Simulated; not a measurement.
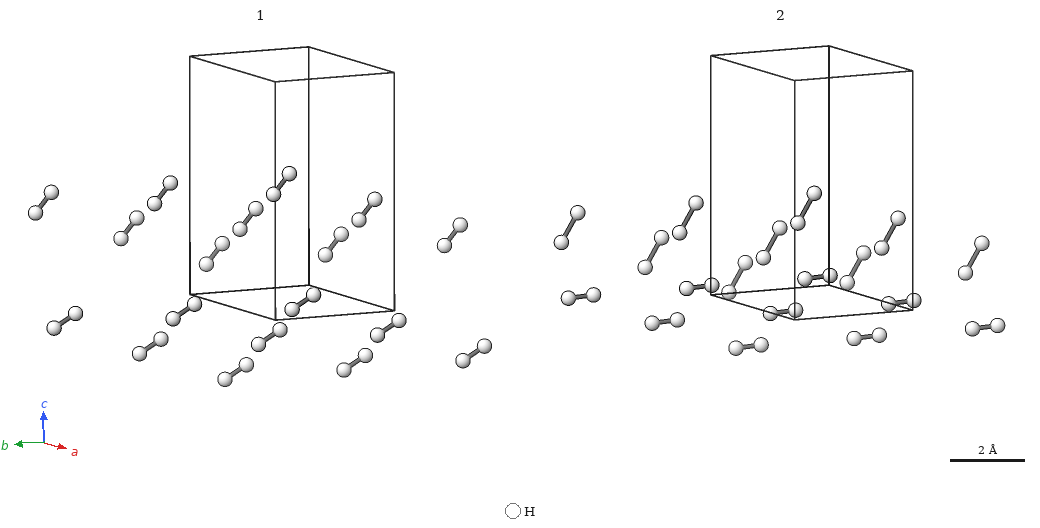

Two geometries of a crystal of H (set up in P1), drawn at one scale. One is the start of a relaxation, the other its converged end. A ball-and-stick model of the cell of the calculation, repeated 3 × 3 × 1 with one cell outlined, seen from a free direction.

Level of theory: DFT PBE, scalar-relativistic, plane waves, PAW. (plane-wave cutoff 420 eV; k-point mesh 8 × 8 × 4; occupations gaussian; smearing width 0.05 eV; no spin polarisation; cell and atoms relaxed; force threshold 0.01 eV/Å; at most 80 steps)

### Which one is relaxed?

Structure 1 is the relaxed one. Case: all atoms moved at random, sigma 0.4 Å for each component; relaxed back. An H atom moves most relative to the cell: 0.89 Å along [0 −1 −2]. Cell: a 3.358 → 3.414 Å (+1.7 %), b 3.358 → 3.370 Å (+0.4 %), c 6.776 → 6.744 Å (−0.5 %), β 90.0° → 90.3°, γ 116.3° → 116.9°. Volume +1.0 %. Near-neighbour distances that change, for instance: H–H 0.932 → 0.750 Å, H–H 0.724 → 0.751 Å. The space group stays P1 (No. 1). After 14 accepted moves (17 points after the start) the energy has fallen by 178 meV per atom. Largest force component: 3.6 eV/Å at the start, 0.005 eV/Å at the end. Pressure: −0.73 GPa at the start and 0.02 GPa at the end. The line search rejected the trial steps at points 7, 9 of the run, counted from 0. At 1 point the geometry stayed and the basis and grid were re-selected for the new cell (energy shift of 0.2 meV per atom at most each time). The run took 55 s on 1 thread of Intel(R) Xeon(R) 6975P-C (Granite Rapids), on a shared host, peak memory 0.44 GiB.
